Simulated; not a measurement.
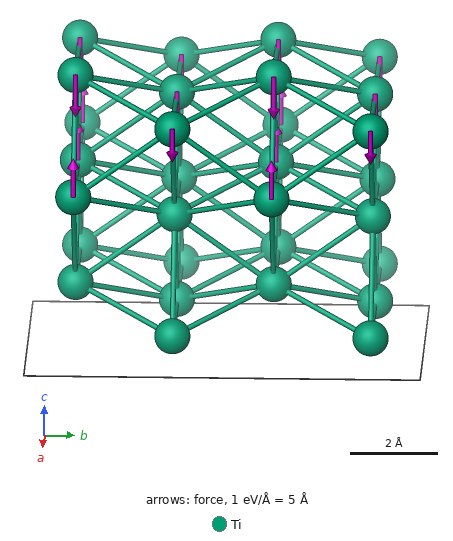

Starting geometry of a slab of composition Ti (cut from the P6_3/mmc phase) with the computed forces as purple arrows. The picture is a ball-and-stick view of the cell of the calculation, outlined in the plane, without the vacuum, seen from a free direction.

Case: clean slab, lower half held. The slab is the (1 0 0) face of Ti. 12 atoms are held fixed.

These are results of an electronic-structure code, DFT PBE+D3(BJ), scalar-relativistic, plane waves, PAW, not measurements.

Input file:
```yaml
crystal:
  lattice:
    - [5.772929951, 0.0, 0.0]
    - [0.0, 9.1481646307, 0.0]
    - [0.0, 0.0, 22.8327546571]
  atoms:
    - { symbol: Ti, position: [0.5, 0.375, 0.3722722084] }
    - { symbol: Ti, position: [0.5, 0.875, 0.3722722084] }
    - { symbol: Ti, position: [0.0, 0.375, 0.3722722084] }
    - { symbol: Ti, position: [0.0, 0.875, 0.3722722084] }
    - { symbol: Ti, position: [0.75, 0.125, 0.4087658631] }
    - { symbol: Ti, position: [0.75, 0.625, 0.4087658631] }
    - { symbol: Ti, position: [0.25, 0.125, 0.4087658631] }
    - { symbol: Ti, position: [0.25, 0.625, 0.4087658631] }
    - { symbol: Ti, position: [0.75, 0.375, 0.4817531726] }
    - { symbol: Ti, position: [0.75, 0.875, 0.4817531726] }
    - { symbol: Ti, position: [0.25, 0.375, 0.4817531726] }
    - { symbol: Ti, position: [0.25, 0.875, 0.4817531726] }
    - { symbol: Ti, position: [0.0, 0.125, 0.5182468274] }
    - { symbol: Ti, position: [0.0, 0.625, 0.5182468274] }
    - { symbol: Ti, position: [0.5, 0.125, 0.5182468274] }
    - { symbol: Ti, position: [0.5, 0.625, 0.5182468274] }
    - { symbol: Ti, position: [0.0, 0.375, 0.5912341369] }
    - { symbol: Ti, position: [0.0, 0.875, 0.5912341369] }
    - { symbol: Ti, position: [0.5, 0.375, 0.5912341369] }
    - { symbol: Ti, position: [0.5, 0.875, 0.5912341369] }
    - { symbol: Ti, position: [0.25, 0.125, 0.6277277916] }
    - { symbol: Ti, position: [0.25, 0.625, 0.6277277916] }
    - { symbol: Ti, position: [0.75, 0.125, 0.6277277916] }
    - { symbol: Ti, position: [0.75, 0.625, 0.6277277916] }
basis:
  ecutwfc: 420
kpoints:
  mp_grid: { grid: [5, 3, 1] }
hamiltonian:
  xc: pbe
  dispersion: d3bj
scf:
  occupations: { method: gaussian, width: 0.1 }
output:
  forces: true
  eigenvalues: true
  write_density: true
  write_potential: true
  elf: true
  volumetric_format: npy
relax:
  adjacent_minimum: "off"
  f_tol: 0.03
  max_steps: 70
  constraints: [{ sites: [0, 1, 2, 3, 4, 5, 6, 7, 8, 9, 10, 11] }]
efield:
  axis: 3
  dipole_correction: true
  ramp_width: 0.04
```

Command:
```bash
dft run input.yaml --threads 4 --pin off --max-ram 10240MiB --backend cpu --events-out ev --progress --plain --runs-dir out
```

### What follows when this structure is relaxed?

It isn't relaxed: the largest force vector, on Ti atoms, is 0.21 eV/Å. The final displacements follow the starting forces only in part (cosine between the two patterns 0.80). The largest moves, 0.080 Å, are those of Ti21, Ti22, Ti23 and Ti24. Ti21 goes along the normal (−c). The cell doesn't change. Some distances before and after: Ti13–Ti21 2.886 → 2.819 Å, Ti10–Ti18 2.886 → 2.832 Å, Ti13–Ti17 2.830 → 2.795 Å, Ti17–Ti21 2.830 → 2.825 Å. The energy falls by 50.4 meV per cell of the calculation in 2 accepted moves (3 points after the start). The largest force component left free by the constraints goes from 0.21 to 0.018 eV/Å. 1 step only repeated the SCF at the same geometry. Cost: 85 s on 4 threads of Intel(R) Xeon(R) 6975P-C (Granite Rapids), with other jobs on the host, peak memory 4 GiB.
